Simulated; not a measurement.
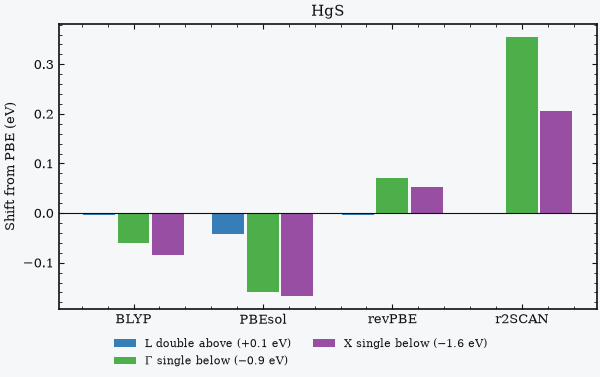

Levels near the Fermi level of rocksalt HgS, space group Fm-3m, 2 atoms in the primitive cell (cubic a = 5.582 Å), a metal, by five methods on one cell, as shifts from PBE. Each level is counted from the Fermi level of its run and named by k point, degeneracy (spin aside) and side; the legend gives its PBE energy.

### Which method departs most from PBE, and how?

r2SCAN: it moves L double above by 0.00 eV, Γ single below by +0.35 eV and X single below by +0.21 eV. At these levels the other methods stay within 0.17 eV of PBE.

```csv
method,L double above (eV),Γ single below (eV),X single below (eV)
BLYP,0.11,−0.93,−1.70
PBE,0.11,−0.87,−1.62
PBEsol,0.07,−1.03,−1.78
revPBE,0.11,−0.80,−1.56
r2SCAN,0.11,−0.52,−1.41
```

Settings. BLYP: all-electron LAPW, 8×8×8 k mesh, Fermi-Dirac smearing of 0.05 eV. PBE: all-electron LAPW, 8×8×8 k mesh, Gaussian smearing of 0.1 eV. PBEsol: all-electron LAPW, 6×6×6 k mesh, Fermi-Dirac smearing of 0.05 eV. revPBE: all-electron LAPW, 8×8×8 k mesh, Fermi-Dirac smearing of 0.05 eV. r2SCAN: all-electron LAPW, 8×8×8 k mesh, Fermi-Dirac smearing of 0.05 eV. No run carries moments or holds spin-orbit coupling.

Spin-orbit coupling is left out, which matters for Hg. The k mesh is thin for a metal, so its Fermi level is uncertain. The usual form of HgS is cinnabar. The meshes or smearings differ, which moves the Fermi levels.

Wall times with 2 atoms in the input: PBEsol band structure, 3.5 s; PBE single point, 5.6 s; revPBE band structure, 8.1 s; BLYP band structure, 8.5 s; r2SCAN band structure, 12 s. They ran on one thread of AMD EPYC 9R45 (Zen 5) or Arm Neoverse V2. Launch command: `dft run input.yaml --threads 1 --pin off --max-ram 3072MiB --backend cpu --events-out ev --progress --plain --runs-dir out`. This isn't a like-for-like benchmark. The hosts were shared, and the program was a development build.
